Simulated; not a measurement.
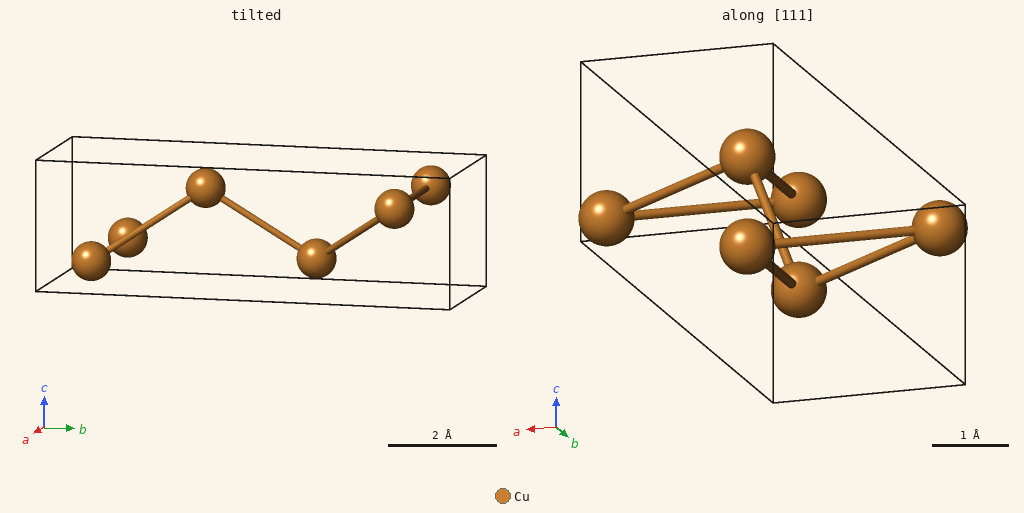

Ball-and-stick drawing of the structure, looking slightly off an axis and along [111]. Atoms at the boundary of the conventional unit cell (the box) are drawn once for each face, edge or corner they touch. Cell: a = 2.681 Å, b = 7.953 Å, c = 2.475 Å, α = 90.00°, β = 90.00°, γ = 90.00°.

The element is copper. It belongs to space group Cmcm (No. 63) and has a base-centred orthorhombic lattice. The cell holds four atoms. Each Cu atom is coordinated by ten Cu at about 2.5 to 2.7 Å. The bonds build a three-dimensional framework.

Its origin is a structure listed in the Materials Project. The cell was then strained or its atoms displaced on purpose. It was run through an electronic-structure code as a DFT input.

At this level of theory the run's own cell isn't at rest (stretched, at -10 GPa), so its distances can differ from those at equilibrium, the more so the softer the solid.

The PBEsol single point behind this (2 atoms in its input) took 97 s of wall time on one thread of Intel Xeon at 2.5 GHz (Skylake/Cascade Lake), with a peak memory of 0.81 GiB. The host was shared with other jobs. The program was a development build.
